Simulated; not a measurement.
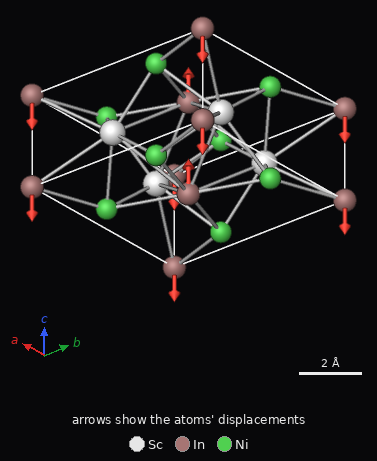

The lowest optical mode of crystalline Sc₂InNi₂, space group P4/mbm (No. 127), at the zone centre. The red arrows are the displacements of the atoms (eigenvector over the root of the mass), of arbitrary overall length and sign. A ball-and-stick model of the cell of the calculation, seen from a free direction.

Theory: DFT PBE, scalar-relativistic, plane waves, PAW.

The input:
```yaml
crystal:
  lattice:
    - [7.1802957788, 0.0, 0.0]
    - [0.0, 7.1802957788, 0.0]
    - [0.0, 0.0, 3.3601204042]
  atoms:
    - { symbol: Sc, position: [0.1686969133, 0.6686969133, 0.5] }
    - { symbol: Sc, position: [0.3313030867, 0.1686969133, 0.5] }
    - { symbol: Sc, position: [0.6686969133, 0.8313030867, 0.5] }
    - { symbol: Sc, position: [0.8313030867, 0.3313030867, 0.5] }
    - { symbol: In, position: [0.0, 0.0, 0.0] }
    - { symbol: In, position: [0.5, 0.5, 0.0] }
    - { symbol: Ni, position: [0.3760885156, 0.8760885156, 0.0] }
    - { symbol: Ni, position: [0.1239114844, 0.3760885156, 0.0] }
    - { symbol: Ni, position: [0.8760885156, 0.6239114844, 0.0] }
    - { symbol: Ni, position: [0.6239114844, 0.1239114844, 0.0] }
basis:
  ecutwfc: 420
kpoints:
  mp_grid: { grid: [6, 6, 12] }
hamiltonian:
  xc: pbe
scf:
  occupations: { method: fermi_dirac, width: 0.15 }
output:
  eigenvalues: true
phonons:
  method: dfpt
  eigenvectors: true
  qmesh: [1, 1, 2]
  temperatures: { t_max: 1000, t_step: 100 }
  qpath:
    path:
      - [[0.0, 0.0, 0.0], [0.0, 0.5, 0.0], [0.5, 0.5, 0.0], [0.0, 0.0, 0.0], [0.0, 0.0, 0.5], [0.0, 0.5, 0.5], [0.5, 0.5, 0.5], [0.0, 0.0, 0.5]]
      - [[0.0, 0.5, 0.0], [0.0, 0.5, 0.5]]
      - [[0.5, 0.5, 0.0], [0.5, 0.5, 0.5]]
    npoints: 8
```

Run as
```bash
dft run input.yaml --threads 4 --pin off --max-ram 8192MiB --backend cpu --events-out ev --progress --plain --runs-dir out
```

The frequencies depend somewhat on the k-mesh and the smearing.

Is the structure stable against all modes at this point?

Answer. Yes: this softest mode has a real frequency, and so have all others here. That speaks for this wave vector alone: the rest of the zone isn't judged here. This is the A₁u mode at 2.72 THz, the lowest optical level, silent by symmetry (neither infrared- nor Raman-active). The Sc and Ni atoms stay at rest; all motion is along c; atoms of one kind move against one another, with no net shift of their sublattice.

Run time: the PBE phonon run behind this took 15 min of wall time on 4 threads of AMD EPYC 7R43 (Zen 3), with a peak memory of 4.9 GiB. The host was shared with other jobs. The program was a development build.
